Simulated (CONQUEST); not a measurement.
## Run report: HgSe, geometry relaxation (part 2 of 2)

HgSe (4 atoms in the cell); Kohn-Sham DFT of a periodic cell, PBE, PseudoDojo NC PBE, no spin polarisation (CONQUEST 1.3); 4×4×3 k-mesh, fermi-dirac of 0.1 eV. The structure derives from an entry of the Crystallography Open Database. It belongs to a series of runs on one base structure; here: atoms moved at random by about 0.1 A.

Geometry of the input (Å; fractional positions):
```
4.2978  0.0000  0.0000
0.0000  4.2978  0.0000
0.0000  0.0000  6.0780
Hg 0.4801  0.5104  0.4876
Hg 0.9801  0.0104  0.9876
Se 0.4889  0.9872  0.7588
Se 0.9889  0.4872  0.2588
```

File coords.dat:
```
    8.1216555200     0.0000000000     0.0000000000
    0.0000000000     8.1216555200     0.0000000000
    0.0000000000     0.0000000000    11.4857553855
4
  3.8988088540   4.1452848558   5.6004313544 1 T T T
  7.9596366141   0.0844570958  11.3433090472 1 T T T
  3.9707382962   8.0179054316   8.7156955590 2 T T T
  8.0315660562   3.9570776716   2.9728178663 2 T T T
```

Trajectory as extended XYZ (Å, eV, eV/Å), 13 frames, from step=0 to step=12:
```
4
Lattice="4.2978 0.0000 0.0000 0.0000 4.2978 0.0000 0.0000 0.0000 6.0780" Properties=species:S:1:pos:R:3:forces:R:3 step=0 energy=-15664.44804
Hg    2.0632    2.1936    2.9636    0.3448  -0.3412   0.6955
Hg    4.2121    0.0447    6.0026    0.3448  -0.3412   0.6955
Se    2.1012    4.2429    4.6121   -0.3495   0.3320  -0.6863
Se    4.2501    2.0940    1.5731   -0.3495   0.3320  -0.6863
4
Lattice="4.4462 0.0000 0.0000 0.0000 4.3559 0.0000 0.0000 0.0000 6.2121" Properties=species:S:1:pos:R:3:forces:R:3 step=1 energy=-15664.75246
Hg    2.1625    2.1960    3.1409   -0.0481  -0.3235  -0.5774
Hg    4.3856    0.0181    0.0348   -0.0481  -0.3235  -0.5774
Se    2.1453    4.3267    4.6035    0.0538   0.3426   0.5676
Se    4.3685    2.1488    1.4975    0.0538   0.3426   0.5676
4
Lattice="4.5229 0.0000 0.0000 0.0000 4.4668 0.0000 0.0000 0.0000 6.3316" Properties=species:S:1:pos:R:3:forces:R:3 step=2 energy=-15664.89049
Hg    2.2086    2.2121    3.1549   -0.1099   0.1253  -0.0577
Hg    4.4700    4.4455    6.3207   -0.1099   0.1253  -0.0576
Se    2.1739    0.0112    4.7374    0.1237  -0.1135   0.0600
Se    4.4354    2.2446    1.5717    0.1238  -0.1135   0.0600
4
Lattice="4.5195 0.0000 0.0000 0.0000 4.4791 0.0000 0.0000 0.0000 6.3354" Properties=species:S:1:pos:R:3:forces:R:3 step=3 energy=-15664.89824
Hg    2.1953    2.2297    3.1425   -0.0371   0.0307   0.0602
Hg    4.4551    4.4693    6.3102   -0.0371   0.0307   0.0580
Se    2.1853    0.0010    4.7551    0.0590  -0.0321  -0.0600
Se    4.4450    2.2405    1.5874    0.0590  -0.0321  -0.0600
4
Lattice="4.5170 0.0000 0.0000 0.0000 4.4793 0.0000 0.0000 0.0000 6.3306" Properties=species:S:1:pos:R:3:forces:R:3 step=4 energy=-15664.90051
Hg    2.1871    2.2362    3.1481    0.0240  -0.0078   0.0081
Hg    4.4456    4.4758    6.3130    0.0247  -0.0081   0.0116
Se    2.1938    4.4741    4.7437   -0.0010  -0.0014  -0.0034
Se    4.4523    2.2345    1.5784   -0.0010  -0.0014  -0.0034
4
Lattice="4.5096 0.0000 0.0000 0.0000 4.4786 0.0000 0.0000 0.0000 6.3174" Properties=species:S:1:pos:R:3:forces:R:3 step=5 energy=-15664.90106
Hg    2.1878    2.2353    3.1471    0.0154  -0.0086  -0.0096
Hg    4.4428    4.4746    6.3070    0.0139  -0.0077  -0.0240
Se    2.1920    4.4718    4.7305    0.0078   0.0007   0.0254
Se    4.4468    2.2325    1.5717    0.0070   0.0003   0.0251
4
Lattice="4.5015 0.0000 0.0000 0.0000 4.4828 0.0000 0.0000 0.0000 6.3051" Properties=species:S:1:pos:R:3:forces:R:3 step=6 energy=-15664.90147
Hg    2.1897    2.2358    3.1432    0.0047  -0.0076  -0.0049
Hg    4.4406    4.4772    6.2943    0.0048  -0.0083   0.0092
Se    2.1907    4.4746    4.7254    0.0146  -0.0031  -0.0015
Se    4.4414    2.2332    1.5727    0.0149  -0.0029  -0.0001
4
Lattice="4.5012 0.0000 0.0000 0.0000 4.4968 0.0000 0.0000 0.0000 6.2978" Properties=species:S:1:pos:R:3:forces:R:3 step=7 energy=-15664.90188
Hg    2.1975    2.2388    3.1390    0.0025  -0.0025   0.0412
Hg    4.4482    4.4870    6.2921    0.0013  -0.0012   0.0109
Se    2.1980    4.4863    4.7235    0.0074  -0.0160  -0.0209
Se    4.4485    2.2378    1.5753    0.0080  -0.0165  -0.0273
4
Lattice="4.5052 0.0000 0.0000 0.0000 4.5122 0.0000 0.0000 0.0000 6.2904" Properties=species:S:1:pos:R:3:forces:R:3 step=8 energy=-15664.90238
Hg    2.2085    2.2415    3.1454    0.0047  -0.0023   0.0086
Hg    4.4610    4.4974    0.0028    0.0040  -0.0020  -0.0086
Se    2.2091    4.4968    4.7166   -0.0088  -0.0255   0.0058
Se    4.4616    2.2406    1.5711   -0.0079  -0.0254   0.0038
4
Lattice="4.5075 0.0000 0.0000 0.0000 4.5159 0.0000 0.0000 0.0000 6.2843" Properties=species:S:1:pos:R:3:forces:R:3 step=9 energy=-15664.90268
Hg    2.2145    2.2408    3.1502   -0.0016  -0.0156  -0.0268
Hg    4.4679    4.4986    0.0031   -0.0003  -0.0152   0.0128
Se    2.2125    4.4933    4.7137   -0.0020  -0.0086   0.0079
Se    4.4663    2.2352    1.5701   -0.0017  -0.0083   0.0209
4
Lattice="4.5094 0.0000 0.0000 0.0000 4.5190 0.0000 0.0000 0.0000 6.2752" Properties=species:S:1:pos:R:3:forces:R:3 step=10 energy=-15664.90303
Hg    2.2209    2.2370    3.1471   -0.0143  -0.0323  -0.0058
Hg    4.4753    4.4965    0.0071   -0.0134  -0.0326   0.0066
Se    2.2158    4.4867    4.7110    0.0015   0.0073   0.0034
Se    4.4708    2.2270    1.5744   -0.0007   0.0080  -0.0118
4
Lattice="4.5115 0.0000 0.0000 0.0000 4.5198 0.0000 0.0000 0.0000 6.2660" Properties=species:S:1:pos:R:3:forces:R:3 step=11 energy=-15664.90329
Hg    2.2249    2.2280    3.1421   -0.0177  -0.0278   0.0110
Hg    4.4803    4.4880    0.0125   -0.0178  -0.0289  -0.0098
Se    2.2191    4.4798    4.7088    0.0004   0.0090  -0.0179
Se    4.4751    2.2199    1.5748   -0.0012   0.0103  -0.0105
4
Lattice="4.5149 0.0000 0.0000 0.0000 4.5197 0.0000 0.0000 0.0000 6.2555" Properties=species:S:1:pos:R:3:forces:R:3 step=12 energy=-15664.90345
Hg    2.2275    2.2127    3.1395   -0.0133  -0.0021   0.0047
Hg    4.4848    4.4725    0.0162   -0.0126  -0.0008  -0.0249
Se    2.2236    4.4718    4.7013   -0.0136   0.0041  -0.0062
Se    4.4811    2.2123    1.5724   -0.0131   0.0018   0.0027
```

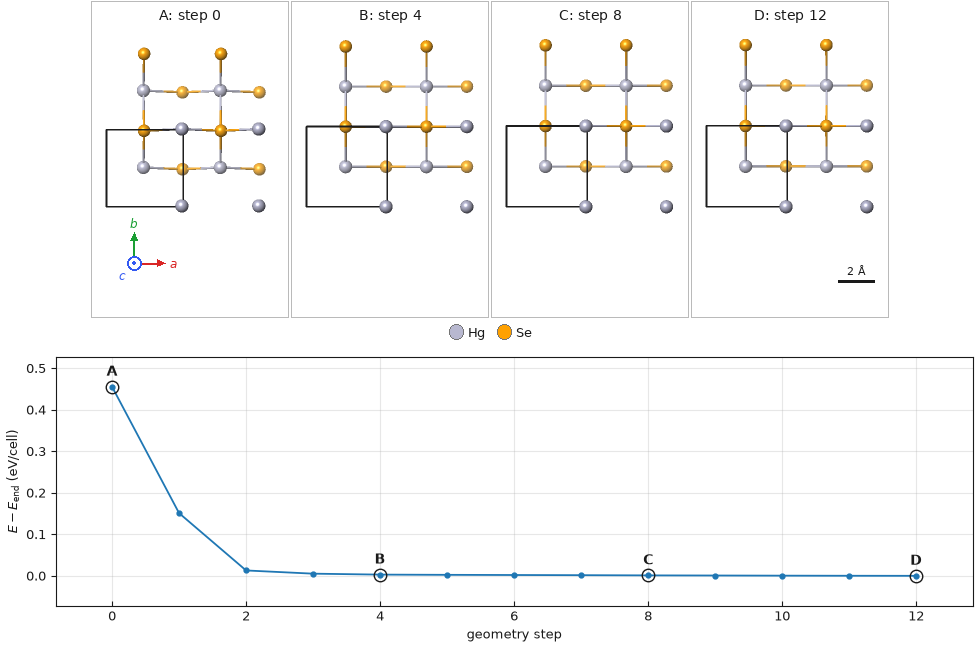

**Figure 1.** Frames of the relaxation (ball-and-stick view of the cell of the calculation, repeated 2 × 2 × 1, along the c axis) above the curves, on which the letters mark them (steps are counted from 0).

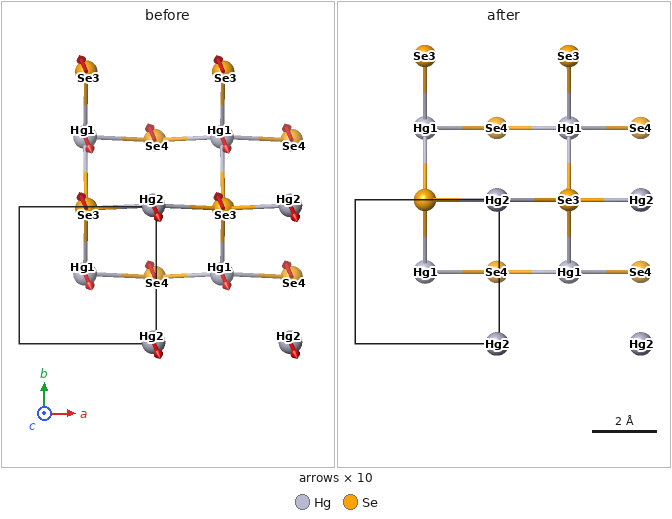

**Figure 2.** Before (left) and after (right) the relaxation, at one scale (ball-and-stick view of the cell of the calculation, repeated 2 × 2 × 1, along the c axis). The red arrows give the displacements (without the part carried along by the change of the cell), magnified 10 times. The energy falls by 0.455 eV per cell of the calculation in 12 geometry steps. The largest force component goes from 0.7 to 0.025 eV/Å. The largest move relative to the cell is that of Hg2, 0.091 Å. By element the largest moves are Hg 0.091 Å, Se 0.090 Å. The volume changes by +13.7 %, with a 4.298 → 4.515 Å (+5.1 %), b 4.298 → 4.520 Å (+5.2 %), c 6.078 → 6.255 Å (+2.9 %). Among the contacts that change: Hg1–Se4 2.530 → 2.751 Å, Hg2–Se3 2.593 → 2.747 Å, Hg1–Se3 2.630 → 2.746 Å, Hg2–Se4 2.630 → 2.744 Å. Among the angles that change: Se3–Hg1–Se3 104.9° → 110.7°, Hg1–Se3–Hg1 104.9° → 110.7°, Se3–Hg1–Se4 112.8° → 108.8°. The space group (tolerance 0.01 Å) goes from P1 (No. 1) to Imm2 (No. 44). (Atoms are counted from 1 in the order of the input.)

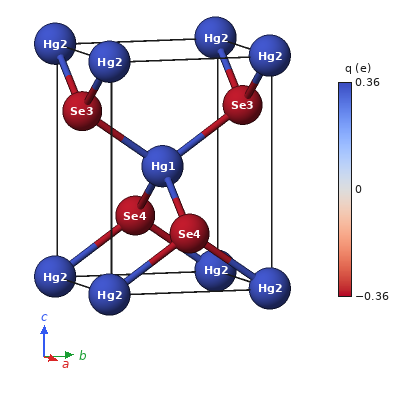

**Figure 3.** Mulliken charges, as the colour of each atom (ball-and-stick view of the cell of the calculation, seen slightly off an axis; atoms are numbered from 1 in the order of the input). By element: Hg +0.34 and Se −0.34 e.

Results in brief:

```tsv
quantity	value
outcome	converged
space group (tolerance 0.01 Å)	P1 (1) → Imm2 (44)
electrons treated	72
free energy	−15664.9152 eV
Fermi energy	−4.687 eV
gap on the k-point mesh	none (metallic)
pressure	0.03 GPa
final volume	127.65 Å³
largest force (length of the vector) at the end	0.028 eV/Å
final cell	a = 4.515 Å, b = 4.520 Å, c = 6.255 Å, α = 90.00°, β = 90.00°, γ = 90.00°
hardware	1 thread of AMD EPYC (Zen 5), 16 GiB of memory available, shared host
```

Remarks:

Points of doubt noted for this run: small atomic basis. Spin–orbit coupling is left out, which matters for Hg.
